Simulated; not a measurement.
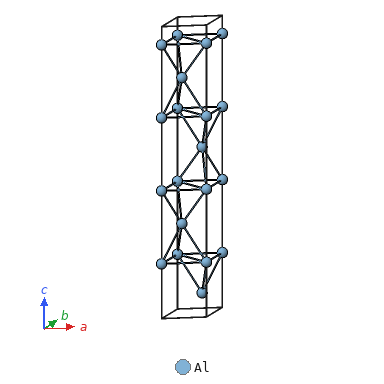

System: Al, space group P6_3/mmc (No. 194). The picture shows the cell.

The given structure:
```
CELL_PARAMETERS angstrom
-2.83628 0.00000 0.00000
-1.41814 -2.45629 0.00000
0.00000 0.00000 18.64430
ATOMIC_POSITIONS crystal
Al 0.00000 0.00000 0.18750
Al 0.00000 0.00000 0.68750
Al 0.33333 0.33333 0.81250
Al 0.33333 0.33333 0.31250
Al 0.00000 0.00000 0.93750
Al 0.00000 0.00000 0.43750
Al 0.66667 0.66667 0.06250
Al 0.66667 0.66667 0.56250
```

How it was computed, with an electronic-structure code: rigid slide of a crystal across a plane by tilting cell vector c, one fault a cell, unrelaxed, by plane-wave density functional theory with PAW datasets, free energies less that of the undisturbed cell; scalar-relativistic. Level: PBEsol, no spin polarisation.

- wave cutoff: 420 eV
- k mesh: 19×19×3
- occupations: Gaussian
- smearing width: 0.15 eV
- k shift: (0, 0, 0) (mesh steps)
- start: relaxed
- height of the cut: 0 (fraction of cell vector c)
- slip vector: (1, 1) (multiples of cell vectors a and b)

Predict the fault energy against slip. The slip takes the values 0.0000, 0.0833, 0.1667, 0.2500, 0.3333, 0.4167, 0.5000, 0.5833, 0.6667, 0.7500, 0.8333, 0.9167.

The highest fault energy among the points, a lower bound to the barrier to rigid slip along this vector, is 1230 mJ/m² at slip 0.333; a local minimum of 23.8 mJ/m² at slip 0.667 lies on this line, which needn't make it a metastable fault. The spacing at cut is 2.33 Å.

```tsv
slip (fraction of the slip vector)	fault energy (mJ/m²)
0.0000	0.0
0.0833	124.0
0.1667	516.1
0.2500	1002.9
0.3333	1230.2
0.4167	1002.2
0.5000	523.3
0.5833	142.5
0.6667	23.8
0.7500	87.8
0.8333	140.7
0.9167	86.1
```

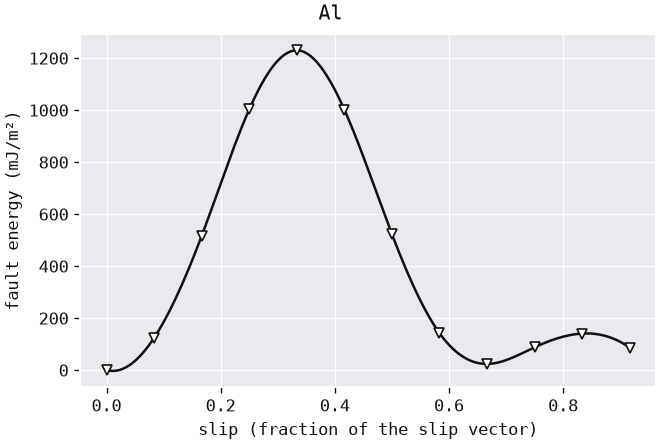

Timing: 11 of the runs behind this (PBEsol single point; inputs of 8 atoms) took 2.3 to 13 s of wall time each (median 9.9 s), on 2 threads of AMD EPYC 9R45 (Zen 5). Launch command: `dft run input.yaml --threads 2 --pin off --max-ram 5120MiB --backend cpu --events-out ev --progress --plain --runs-dir out`. The hosts were shared with other jobs. The program was a development build.
